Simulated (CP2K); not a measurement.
**Zr: 6 runs along one coordinate**

System: Zr (Im-3m, 1 atom in the cell).
Method: Kohn-Sham DFT of a periodic cell, PBE, GTH-PBE with UZH-TZVP basis, no spin polarisation (CP2K 2026.2).

The 6 runs differ only in the geometry, by an even scaling of the cell at fixed fractional positions. The structure derives from an entry of the Crystallography Open Database.

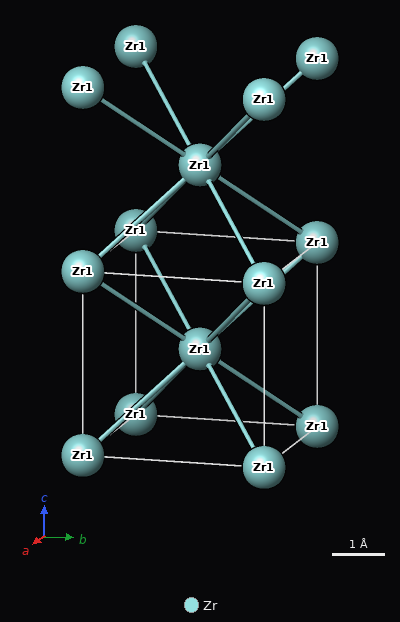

Figure 1. The structure of run 4 (ball-and-stick view of the cell 2 times as large as that of the calculation, set on its symmetry axes, repeated 1 × 1 × 2, seen slightly off an axis; atoms are numbered from 1 in the order of the input).

### Input of run 4
```
&GLOBAL
  PROJECT zr_eos
  RUN_TYPE ENERGY_FORCE
  PRINT_LEVEL LOW
&END GLOBAL
&FORCE_EVAL
  METHOD QS
  STRESS_TENSOR ANALYTICAL
  &DFT
    BASIS_SET_FILE_NAME BASIS_MOLOPT_UZH
    POTENTIAL_FILE_NAME POTENTIAL_UZH
    WFN_RESTART_FILE_NAME previous-RESTART.kp
    &MGRID
      CUTOFF 450
      REL_CUTOFF 60
      NGRIDS 5
    &END MGRID
    &QS
      METHOD GPW
      EPS_DEFAULT 1.0E-10
    &END QS
    &KPOINTS
      SCHEME MONKHORST-PACK 10 10 10
      GAMMA_CENTERED T
      SYMMETRY T
      SYMMETRY_BACKEND SPGLIB
    &END KPOINTS
    &SCF
      SCF_GUESS RESTART
      EPS_SCF 1.0E-6
      MAX_SCF 100
      ADDED_MOS 11
      CHOLESKY OFF
      EPS_EIGVAL 1.0E-7
      &DIAGONALIZATION ON
        ALGORITHM STANDARD
      &END DIAGONALIZATION
      &MIXING ON
        METHOD BROYDEN_MIXING
        ALPHA 0.4
        BETA 1.5
        NBUFFER 8
      &END MIXING
      &SMEAR ON
        METHOD FERMI_DIRAC
        ELECTRONIC_TEMPERATURE [K] 580.226
      &END SMEAR
    &END SCF
    &XC
      &XC_FUNCTIONAL PBE
      &END XC_FUNCTIONAL
    &END XC
    &PRINT
      &KPOINTS ON
      &END KPOINTS
      &MULLIKEN ON
      &END MULLIKEN
      &MO ON
        ENERGIES T
        OCCUPATION_NUMBERS T
        &EACH
          QS_SCF 0
        &END EACH
        ADD_LAST NUMERIC
      &END MO
    &END PRINT
  &END DFT
  &SUBSYS
    &CELL
      A 3.1557742354 0.0000000000 0.0000000000
      B -1.0519247451 2.9752924824 0.0000000000
      C -1.0519247451 -1.4876462412 2.5766788734
      PERIODIC XYZ
    &END CELL
    &COORD
      SCALED
      Zr  0.0000000000 0.0000000000 0.0000000000
    &END COORD
    &KIND Zr
      BASIS_SET TZVP-MOLOPT-PBE-GTH-q12
      POTENTIAL GTH-PBE-q12
    &END KIND
    &PRINT
      &ATOMIC_COORDINATES ON
      &END ATOMIC_COORDINATES
      &CELL ON
      &END CELL
    &END PRINT
  &END SUBSYS
  &PRINT
    &FORCES ON
    &END FORCES
    &STRESS_TENSOR ON
    &END STRESS_TENSOR
  &END PRINT
&END FORCE_EVAL
```

Command:
```bash
OMP_NUM_THREADS=2 cp2k.psmp -i zr_eos.inp -o zr_eos.out
```

Lattice vectors (Å) and fractional positions of run 4:
```
   3.155774    0.000000    0.000000
  -1.051925    2.975292    0.000000
  -1.051925   -1.487646    2.576679
Zr  0.000000  0.000000  0.000000
```

Run 3 differs from it as follows:
```diff
-      A 3.1557742354 0.0000000000 0.0000000000
-      B -1.0519247451 2.9752924824 0.0000000000
-      C -1.0519247451 -1.4876462412 2.5766788734
+      A 3.1139709790 0.0000000000 0.0000000000
+      B -1.0379903263 2.9358799943 0.0000000000
+      C -1.0379903263 -1.4679399971 2.5425466575
```

### Results, with one run withheld

| run | volume per atom (Å³) | free energy per atom, from the lowest run given (meV) | pressure (GPa) |
| --- | --- | --- | --- |
| 1 | 22.296 | 3.60 | 2.21 |
| 2 | 22.770 | 0.00 | 0.26 |
| 3 | 23.245 | ? | ? |
| 4 | 24.193 | 19.91 | −4.49 |
| 5 | 24.668 | 35.18 | −5.80 |
| 6 | 25.142 | 54.17 | −7.01 |

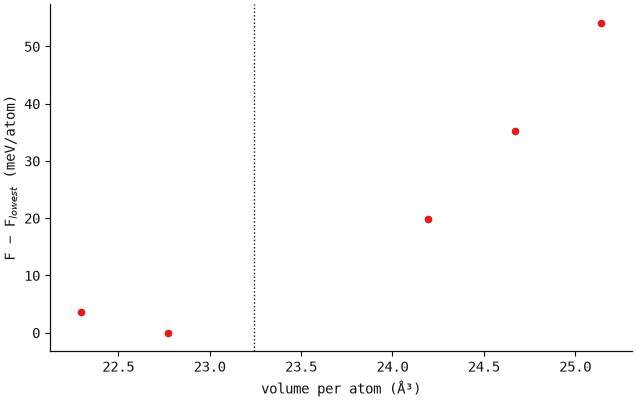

Figure 2. Free energy per atom of the runs given; the dotted line marks run 3.

What should run 3 give?

A cubic polynomial in V^(−2/3) (the Birch–Murnaghan form), fitted to the 5 runs given, misses them by at most 0.03 meV per atom. With x = V^(−2/3) − 0.12096 Å⁻², it reads F = 9.6588 − 5949 x + 9.1397e+05 x² − 7.8956e+05 x³ (meV per atom). At run 3 it gives 1.86 meV per atom, and the run itself gives 1.88. The slope of the fit gives a pressure −dF/dV of −1.49 GPa there, and the run prints −1.50 GPa. The fit has its minimum at 22.839 Å³ per atom, where V d²F/dV² gives 87.2 GPa: the bulk modulus at this level, since symmetry fixes the shape and the positions.

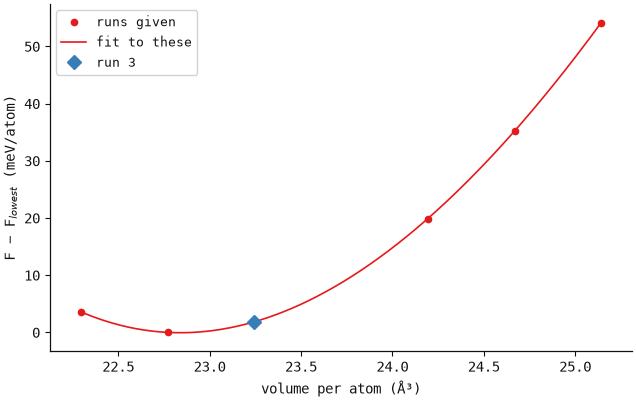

Figure 3. The fit and the withheld run.

### Some lines of the output (run 3)
```
[...]
 CELL| Volume [angstrom^3]:                                            23.244585
 CELL_REF| Volume [angstrom^3]:                                        23.244585
                        Smear method:                                FERMI_DIRAC
  Step     Update method      Time    Convergence         Total energy    Change
  Fermi energy:                                                 0.41148611230269
  Total energy:                                               -46.64542089722703
  Total energy (extrapolated to T->0):                        -46.64515576138979
 MO| E(Fermi):            0.411486 a.u.         11.197107 eV
 MO| Band gap:            0.152173 a.u.          4.140829 eV
 MO| Band gap:            0.218905 a.u.          5.956719 eV
```

Time and hardware: 6 timed runs behind this (PBE single point) took 53 to 63 s of wall time each (median 57 s), on 2 threads of Arm Neoverse V1. The hosts were shared with other jobs.
